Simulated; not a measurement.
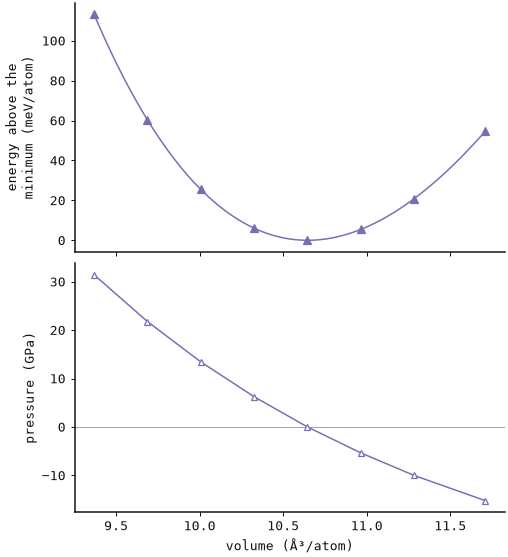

The plot gives the computed energy above the minimum and pressure against volume for AlN, space group P6_3mc (No. 186).

Starting cell:
```
Al N
1.0
     3.13025    0.00000    0.00000
    -1.56512    2.71087    0.00000
     0.00000    0.00000    5.01796
Al N
2 2
Cartesian
  0.0000 1.8072 -0.0039
  1.5651 0.9036 2.5051
  0.0000 1.8072 1.9107
  1.5651 0.9036 4.4197
```

How it was computed, with an electronic-structure code: third-order Birch-Murnaghan fit to density functional energies at scaled volumes of the given relaxed cell, shape and atoms relaxed at each volume (as far as symmetry leaves them free); energies count from the fitted minimum; plane waves with PAW datasets, Γ-centred k mesh. Level: PBE, no spin polarisation.

wave cutoff 420 eV; k mesh 9×9×6; occupations Gaussian; smearing width 0.02 eV.

Give the fitted equation-of-state parameters.

Answer. A third-order Birch–Murnaghan fit gives V0 = 10.65 Å³/atom, B0 = 192 GPa and B′ = 3.9.

How does the pressure vary with volume?

Answer. It falls from 31.43 GPa at volume 9.368 Å³/atom to −15.23 GPa at 11.710 Å³/atom, and changes sign near 10.64 Å³/atom.

Caveats: odd k mesh can miss points on the zone edge.

Wall times with 4 atoms in the input, where recorded: PBE fixed-volume relaxation (6 runs), 8 to 13 s each; PBE cell relaxation, 22 s. They ran on one thread of Arm Neoverse V2. Each time covers all that its run computed. The hosts were shared, so the times are rough. The program was a development build.
